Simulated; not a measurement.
## Run report: Ga$_{5}$CuSe$_{8}$, band-structure calculation (part 2 of 2)

The same run, continued: Ga$_{5}$CuSe$_{8}$ (P-42m, 14 atoms in the cell); DFT r2SCAN, scalar-relativistic, plane waves, PAW, no spin polarisation; cutoff 500 eV, 8×8×4 k-mesh, Gaussian smearing of 0.02 eV. The structure derives from a Materials Project entry.

Output, continued:
```
  k-point 2: bands = ["-107.1667", "-63.0451", "-63.0451", "-62.9606", "-41.0131", "-41.0129", "-41.0124", "-41.0124", "-41.0104", "-41.0102", "-41.0102", "-41.0100", "-40.9505", "-40.9504", "-40.9498", "-40.9498", "-40.9345", "-40.9342", "-40.9342", "-40.9337", "-40.9174", "-40.9166", "-40.9165", "-40.9165", "-40.4296", "-40.4291", "-40.4291", "-40.4289", "-40.4261", "-40.4260", "-40.4254", "-40.4254", "-40.3298", "-40.3298", "-40.3297", "-40.3294", "-40.2989", "-40.2982", "-40.2982", "-40.2980", "-40.2775", "-40.2774", "-40.2767", "-40.2767", "-8.3874", "-8.3570", "-8.3570", "-8.1998", "-8.1857", "-8.0811", "-8.0605", "-8.0605", "-8.0575", "-8.0217", "-8.0217", "-7.9106", "-7.9106", "-7.8991", "-7.8991", "-7.8613", "-7.8607", "-7.8579", "-7.8536", "-7.8360", "-7.8357", "-7.8224", "-7.8223", "-7.8057", "-7.8057", "-7.2047", "-6.7311", "-5.5999", "-5.5137", "-5.4259", "-5.4259", "-4.9116", "-4.9116", "0.3209", "0.3272", "0.4132", "1.8841", "2.3778", "3.2937", "3.2953", "3.6030", "3.6709", "3.6709", "4.4530", "4.4573", "4.4573", "4.6880", "4.6880", "4.7368", "4.9678", "4.9678", "5.4131", "5.5269", "5.6894", "5.6894", "6.3602", "6.3953", "6.3953", "6.6993", "7.1185", "7.7300", "7.7300", "9.4924", "9.5633", "9.8408", "9.9784", "10.4107", "10.4522", "10.5557", "10.6097", "10.6097", "11.3080", "11.3080", "11.8191", "12.6006", "13.4859", "13.5121", "13.5121", "13.8970", "13.8970", "13.8989", "14.1718", "16.2780", "16.2780", "16.4060", "16.4191", "16.5669", "16.6341", "17.5586", "17.5586", "17.8639", "18.4283", "18.6159", "18.6284", "18.7286", "18.7286", "18.9678"]
  k-point 44: bands = ["-107.1667", "-63.0451", "-63.0451", "-62.9606", "-41.0128", "-41.0128", "-41.0127", "-41.0125", "-41.0103", "-41.0103", "-41.0103", "-41.0100", "-40.9504", "-40.9504", "-40.9498", "-40.9498", "-40.9345", "-40.9342", "-40.9342", "-40.9337", "-40.9170", "-40.9167", "-40.9167", "-40.9165", "-40.4293", "-40.4293", "-40.4292", "-40.4290", "-40.4260", "-40.4260", "-40.4255", "-40.4254", "-40.3297", "-40.3297", "-40.3297", "-40.3296", "-40.2985", "-40.2983", "-40.2982", "-40.2982", "-40.2773", "-40.2773", "-40.2768", "-40.2768", "-8.4208", "-8.3491", "-8.3491", "-8.1975", "-8.1795", "-8.1094", "-8.0795", "-8.0782", "-8.0385", "-7.9905", "-7.9905", "-7.9492", "-7.9492", "-7.9088", "-7.9081", "-7.8962", "-7.8957", "-7.8450", "-7.8450", "-7.8384", "-7.8384", "-7.8195", "-7.8195", "-7.8175", "-7.8175", "-6.0857", "-6.0857", "-6.0559", "-5.7206", "-5.6725", "-5.6725", "-5.2183", "-5.2174", "0.4216", "0.5345", "0.5345", "0.7677", "0.7677", "2.6209", "2.6524", "3.1292", "4.1461", "4.1461", "4.6217", "4.7717", "4.7717", "5.0632", "5.1128", "5.1734", "5.3575", "5.4785", "5.5835", "5.5848", "5.7815", "5.7815", "6.1576", "6.1576", "6.7632", "6.7871", "7.1508", "7.9244", "7.9244", "9.6938", "9.7954", "9.7954", "9.9520", "9.9520", "11.9784", "12.4265", "12.6702", "12.6702", "12.8823", "12.8823", "13.0365", "13.0401", "13.1067", "13.2047", "13.4393", "13.5123", "13.6330", "14.2089", "14.2089", "14.4149", "14.4724", "15.9828", "15.9828", "16.8056", "16.8056", "16.9421", "17.0462", "17.0462", "17.3442", "17.8117", "17.9901", "18.1607", "18.6355", "18.6355"]
--- Löwdin populations: 14 sites ---
  site symbol       q [e]
     0     Ga     12.7682
     1     Ga     12.7682
     2     Ga     12.7682
     3     Ga     12.7682
     4     Ga     12.7587
     5     Cu     18.3893
     6     Se     16.0858
     7     Se     16.0858
     8     Se     16.0858
     9     Se     16.0858
    10     Se     16.2167
    11     Se     16.2167
    12     Se     16.2167
    13     Se     16.2167
  spilling = 0.002686 (of n_electrons = 212.000000)
```

File populations.tsv:
```
# site	symbol	l	j	q
# orbitals = lowdin
# n_electrons = 212.000000
# spilling = 0.002686
0	Ga	0_4S	-	1.088620
0	Ga	1_4P	-	1.687656
0	Ga	2_3D	-	9.991913
1	Ga	0_4S	-	1.088620
1	Ga	1_4P	-	1.687656
1	Ga	2_3D	-	9.991913
2	Ga	0_4S	-	1.088620
2	Ga	1_4P	-	1.687656
2	Ga	2_3D	-	9.991913
3	Ga	0_4S	-	1.088620
3	Ga	1_4P	-	1.687656
3	Ga	2_3D	-	9.991913
4	Ga	0_4S	-	1.081269
4	Ga	1_4P	-	1.685603
4	Ga	2_3D	-	9.991821
5	Cu	0_3S	-	1.996345
5	Cu	0_4S	-	0.587559
5	Cu	1_3P	-	5.998821
5	Cu	2_3D	-	9.806542
6	Se	0_4S	-	1.697299
6	Se	1_4P	-	4.388767
6	Se	2_3D	-	9.999722
7	Se	0_4S	-	1.697299
7	Se	1_4P	-	4.388767
7	Se	2_3D	-	9.999722
8	Se	0_4S	-	1.697299
8	Se	1_4P	-	4.388767
8	Se	2_3D	-	9.999722
9	Se	0_4S	-	1.697299
9	Se	1_4P	-	4.388767
9	Se	2_3D	-	9.999722
10	Se	0_4S	-	1.720787
10	Se	1_4P	-	4.496161
10	Se	2_3D	-	9.999739
11	Se	0_4S	-	1.720787
11	Se	1_4P	-	4.496161
11	Se	2_3D	-	9.999739
12	Se	0_4S	-	1.720787
12	Se	1_4P	-	4.496161
12	Se	2_3D	-	9.999739
13	Se	0_4S	-	1.720787
13	Se	1_4P	-	4.496161
13	Se	2_3D	-	9.999739
```

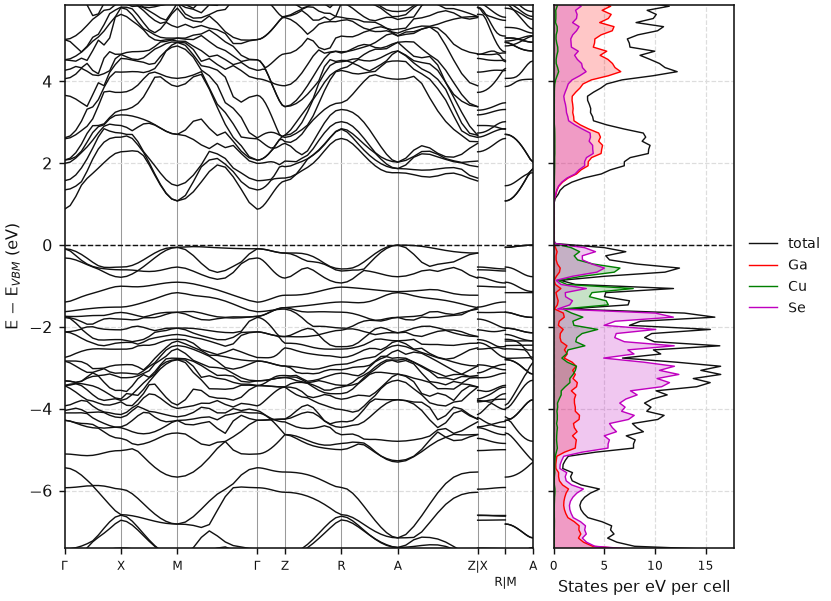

Figure 1. Band structure along Γ–X–M–Γ–Z–R–A–Z|X–R|M–A and density of states (projected on Löwdin-orthogonalised atomic shells), with energies from the valence-band top. There is a gap of 0.88 eV on this path, indirect, from A to Γ.

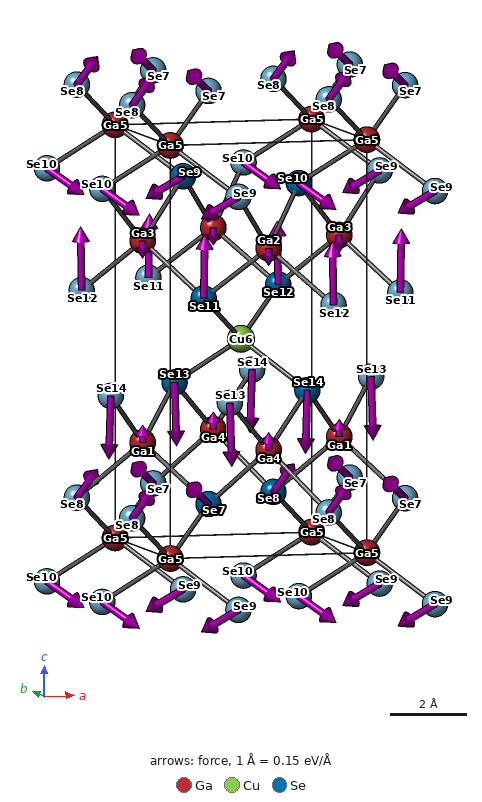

Figure 2. Forces on the atoms as pink arrows (ball-and-stick view of the cell of the calculation, seen slightly off an axis; neighbours outside the cell are drawn fainter; atoms are numbered from 1 in the order of the input). The largest act on Se11, Se12, Se13, Se14 (0.26 eV/Å); Se7, Se8, Se9, Se10 (0.20 eV/Å). The geometry is not a stationary point of this energy.

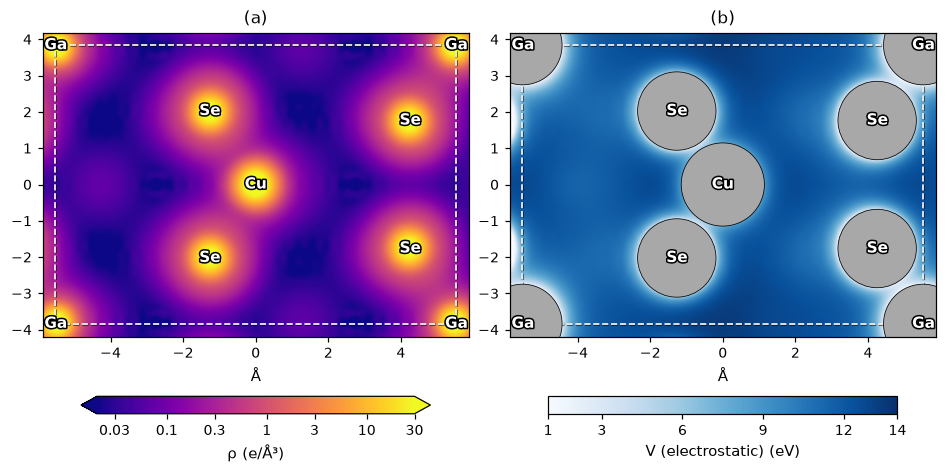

Figure 3. (a) valence charge density (pseudo); (b) electrostatic potential energy of an electron on the (110) plane of the conventional cell. Grey discs, where drawn, cover atomic cores. Atoms in the plane: Ga, Cu and Se. Cu–Se (2.39 Å): ρ at the midpoint is about 0.5 e/Å³. The density dies away to nearly zero in the voids. Outside the cores the potential energy rises away from the atoms and is highest about 2.2 Å from the nearest atoms; outside the discs it spans about 12 eV, and its zero is arbitrary. The plotted fields are those of the smooth pseudo-waves, so they aren't physical inside the PAW spheres.

The run was set up as follows.

Input file:
```yaml
crystal:
  lattice:
    - [5.4272483183, 0.0, 0.0]
    - [0.0, 5.4272483183, 0.0]
    - [0.0, 0.0, 11.0383289416]
  atoms:
    - { symbol: Ga, position: [0.0, 0.5, 0.2558280697] }
    - { symbol: Ga, position: [0.5, 0.0, 0.7441719303] }
    - { symbol: Ga, position: [0.0, 0.5, 0.7441719303] }
    - { symbol: Ga, position: [0.5, 0.0, 0.2558280697] }
    - { symbol: Ga, position: [0.0, 0.0, 0.0] }
    - { symbol: Cu, position: [0.5, 0.5, 0.5] }
    - { symbol: Se, position: [0.2702376482, 0.2702376482, 0.1147503553] }
    - { symbol: Se, position: [0.7297623518, 0.7297623518, 0.1147503553] }
    - { symbol: Se, position: [0.2702376482, 0.7297623518, 0.8852496447] }
    - { symbol: Se, position: [0.7297623518, 0.2702376482, 0.8852496447] }
    - { symbol: Se, position: [0.2363235295, 0.2363235295, 0.6148170022] }
    - { symbol: Se, position: [0.7636764705, 0.7636764705, 0.6148170022] }
    - { symbol: Se, position: [0.2363235295, 0.7636764705, 0.3851829978] }
    - { symbol: Se, position: [0.7636764705, 0.2363235295, 0.3851829978] }
basis:
  ecutwfc: 500
kpoints:
  mp_grid: { grid: [8, 8, 4] }
  band_path:
    path:
      - [[0.0, 0.0, 0.0], [0.0, 0.5, 0.0], [0.5, 0.5, 0.0], [0.0, 0.0, 0.0], [0.0, 0.0, 0.5], [0.0, 0.5, 0.5], [0.5, 0.5, 0.5], [0.0, 0.0, 0.5]]
      - [[0.0, 0.5, 0.0], [0.0, 0.5, 0.5]]
      - [[0.5, 0.5, 0.0], [0.5, 0.5, 0.5]]
    npoints: 10
hamiltonian:
  xc: r2scan
scf:
  occupations: { method: gaussian, width: 0.02 }
  n_extra_bands: 35
output:
  forces: true
  stress: true
  eigenvalues: true
  populations: true
  dos: { projected: true, de: 0.02, nscf_kmesh: { grid: [12, 12, 6] } }
  bader: false
  write_density: true
  write_potential: true
  elf: true
  volumetric_format: npy
```

Launch command:
```bash
dft run input.yaml --threads 8 --pin off --max-ram 22528MiB --backend cpu --events-out ev --progress --plain --runs-dir out
```

Key numbers:

```csv
quantity,value
outcome,converged
space group (tolerance 0.01 Å),P-42m (111)
electrons treated,212
free energy,−69416.8409 eV
Fermi energy,8.363 eV
gap on the k-point mesh,0.88 eV
gap on the band path,0.88 eV
pressure,0.79 GPa
largest force (length of the vector),0.258 eV/Å
hardware,"8 threads of Intel Xeon @ 2.50GHz (Skylake/Cascade Lake), 189 GiB of memory available, shared host"
wall time,5.9 min (CPU time 45 min)
peak memory,6.6 GiB
```
